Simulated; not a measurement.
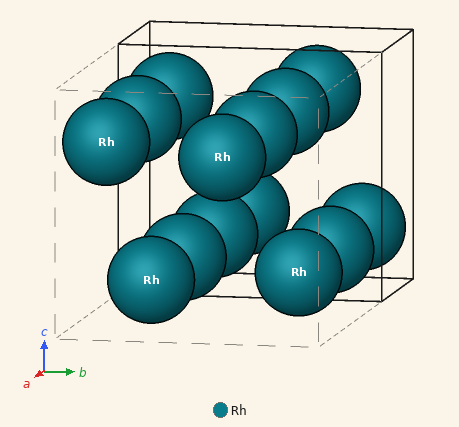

A spheres-only rendering, viewed from a general direction. The drawing covers 3×1×1 cells, and the solid lines enclose one conventional unit cell.

Rh, space group Cmcm (No. 63), a = 2.73 Å, b = 4.73 Å, c = 4.43 Å, α = 90.00°, β = 90.00°, γ = 90.00°.

The calculation: DFT PBEsol, scalar-relativistic, plane waves, PAW, with E_cut = 420 eV, k-points about 0.15 Å⁻¹ apart, Gaussian smearing of 0.15 eV, no spin polarisation.

**What does the calculation say: metal or gapped?**

No gap: in this calculation bands cross the Fermi level.

**How far is the cell from zero pressure?**

The computed pressure is -10.7 GPa (stretched: it would shrink). The stress isn't hydrostatic: its largest component is 15.0 GPa in size.

The initial geometry was a structure listed in the Materials Project. The cell was then strained or its atoms displaced on purpose. It was run through an electronic-structure code as a DFT input.

At this level of theory the run's own cell isn't at rest (stretched, at -11 GPa and forces up to 1.1 eV/Å), so its distances can differ from those at equilibrium, the more so the softer the solid.

The PBEsol single point behind this (2 atoms in its input) took 14 s of wall time on one thread of AMD EPYC 7R43 (Zen 3), with a peak memory of 0.61 GiB. Launch command: `dft run input.yaml --threads 1 --pin off --max-ram 2560MiB --backend cpu --events-out ev --progress --plain --runs-dir out`. The host was shared, and the program was a development build.
